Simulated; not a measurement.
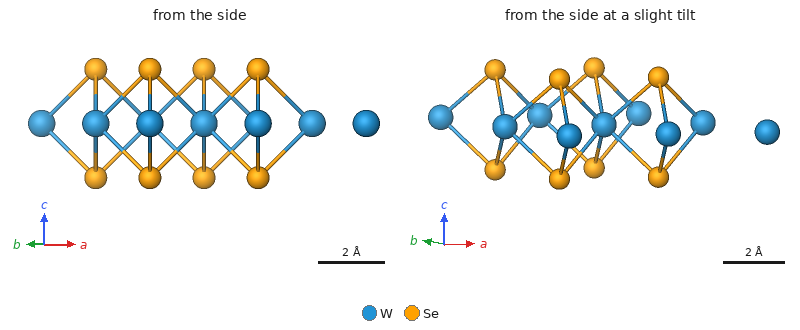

A ball-and-stick picture of a periodic sheet, seen from the side and from the side at a slight tilt. The surface normal points up in side views; the vacuum is left out. 2×2 cells are drawn in the plane, with atoms at the edges repeated.

The cell holds 1 W, 2 Se.

Question: Give the termination of both faces.

Answer: The top face ends in Se, the bottom face in Se. The two faces are alike.

Question: Read the thickness off the scale bar.

Answer: About 3.3 Å from the lowest to the highest atom.

Question: How are the atomic planes stacked?

Answer: Three planes: Se / W / Se.

Question: Describe the bonded network.

Answer: W is linked to six Se in a trigonal prismatic arrangement at about 2.5 Å. Se is linked to three W in a trigonal pyramidal arrangement at about 2.5 Å. Some metal-metal contacts may not be counted. The contacts within bonding distance build WSe2 layers parallel to the surface.

The structure was taken from a structure listed in the Materials Project. The cell was then strained or its atoms displaced on purpose. It was run through an electronic-structure code as a DFT input.

Time and hardware: the r2SCAN single point behind this (3 atoms in its input) took 2 min of wall time on one thread of Intel Xeon at 2.5 GHz (Skylake/Cascade Lake), with a peak memory of 0.87 GiB. The host was shared, and the program was a development build.
